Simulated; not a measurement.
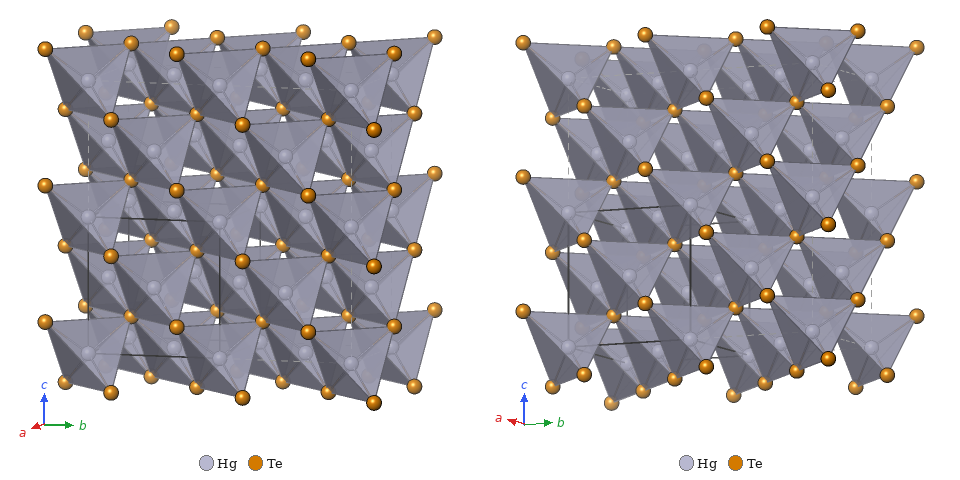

Polyhedra are drawn about Hg (bonds: Hg–Te below 3.2 Å); other atoms are plain spheres. Two views of the same piece.

System HgTe (space group F-43m, No. 216); source of the atomic positions: coordinates from a relaxation with the program, DFT PBE+D3(BJ), scalar-relativistic, plane waves, PAW.

What figure surrounds each Hg atom, and what does it share with the other drawn polyhedra?

Hg: HgTe4 tetrahedron, sharing corners with twelve neighbours.

How do these polyhedra hang together as a whole?

They form a three-dimensional framework of corner-sharing tetrahedra.

How far apart are the centres of linked polyhedra?

Centre to centre across a shared corner: 4.63 Å.

The PBE+D3(BJ) cell relaxation behind this (2 atoms in its input) took 72 s on one thread of Arm Neoverse V1, with a peak memory of 0.47 GiB. The host was shared, so the time is rough. The program was a development build.
